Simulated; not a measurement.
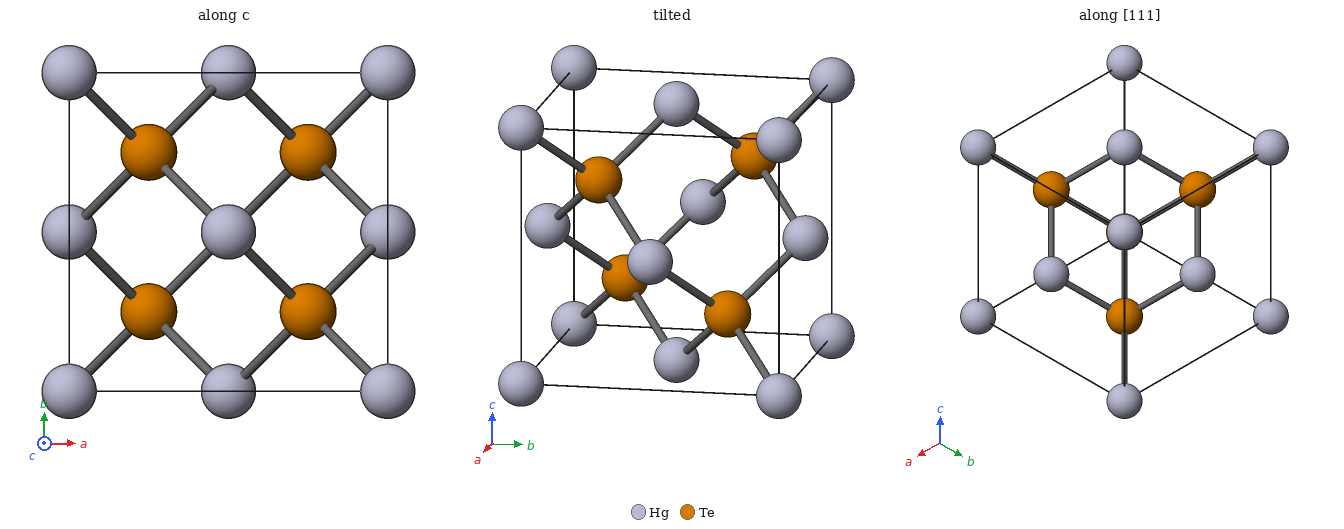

This ball-and-stick model is shown along the c axis, slightly off an axis and along [111]. The lines enclose the conventional unit cell; boundary atoms appear with their images.

A stick is drawn for Hg–Te up to 3.51 Å (cut-off distances).

Read off the composition.

Answer. HgTe. The cell holds 4 Hg, 4 Te, counting shared atoms by their share.

Space group?

Answer. F-43m (No. 216), with Hg on 4a and Te on 4c.

Describe the environment of the Te atoms.

Answer. Four Hg in a tetrahedral arrangement.

What kind of network do the bonds form?

Answer. The bonds build a three-dimensional framework.

Its origin is a structure as deposited in the Crystallography Open Database. The cell was then strained or its atoms displaced on purpose. It went into a calculation with the program.

Time and hardware: the PBEsol single point behind this (2 atoms in its input) took 38 s of wall time on one thread (processor not recorded). The program was a development build.
